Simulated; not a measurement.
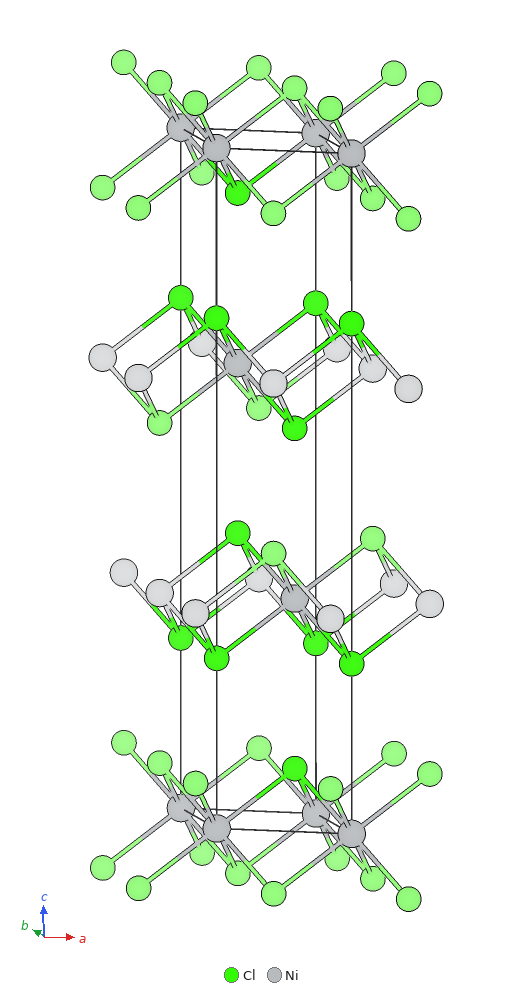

A ball-and-stick rendering, viewed slightly off an axis. The parallelepiped is the drawn cell (a repeat of the simulation cell). Bonded atoms from the next cells complete the picture, in fainter colours.

NiCl₂, a = 3.519 Å, b = 3.519 Å, c = 17.346 Å, α = 89.92°, β = 90.08°, γ = 119.54°. Strictly the space group is C2/m (No. 12, within 0.01 Å). It is a distorted form of a rhombohedral (trigonal R) structure, space group R-3m (No. 166) within 0.25 Å: cadmium chloride (CdCl₂) type. Provenance: a structure as deposited in the Crystallography Open Database. Earlier steps of the study, as a rule a relaxation of our own, may have changed the cell and positions, so they can lie some per cent off the listed ones. A calculation with the program used it as input.

This one geometry was computed with an electronic-structure code (DFT, plane waves, PAW) at three levels of theory: PBE, PBE+U (U_eff = 5.20 eV on Ni d) and LDA.

Q: Which level gives the highest pressure at this volume, and what does that say about its equilibrium volume?

A: Highest: PBE+U (U_eff = 5.20 eV on Ni d) (-2.5 GPa), which points to the largest equilibrium volume. Lowest, with the smallest volume: LDA (-10.8 GPa). Levels within 0.5 GPa of each other can't be told apart.

Q: How does the band gap change with the level of theory?

A: LDA: a gap of 0.66 eV on the k-mesh; PBE: a gap of 1.11 eV on the k-mesh; PBE+U (U_eff = 5.20 eV on Ni d): a gap of 2.56 eV on the k-mesh.

Q: Collect the results in a table.

A:
| level | cutoff (eV) | k-mesh of the run's cell | gap (eV) | pressure (GPa) | absolute moment (μB/atom) |
| --- | --- | --- | --- | --- | --- |
| PBE | 420 | 12×12×6 | 1.11 | -4.4 | 0.69 |
| PBE+U (U_eff = 5.20 eV on Ni d) | 420 | 8×8×4 | 2.56 | -2.5 | 0.68 |
| LDA | 420 | 12×12×6 | 0.66 | -10.8 | 0.68 |

Gaps are taken on the k-mesh or band path of each run.

Time and hardware: 3 timed runs behind this (inputs of 3 atoms) took 2.6 to 21 s of wall time each, on 4 threads of various Arm Neoverse and Intel Xeon processors. For example: LDA single point, 15 s; PBE single point, 21 s. Launch command: `dft run input.yaml --threads 4 --pin off --max-ram 9216MiB --backend cpu --events-out ev --progress --plain --runs-dir out`. The times give a sense of scale, and aren't a controlled comparison. The hosts were shared, so the times are rough. The program was a development build.
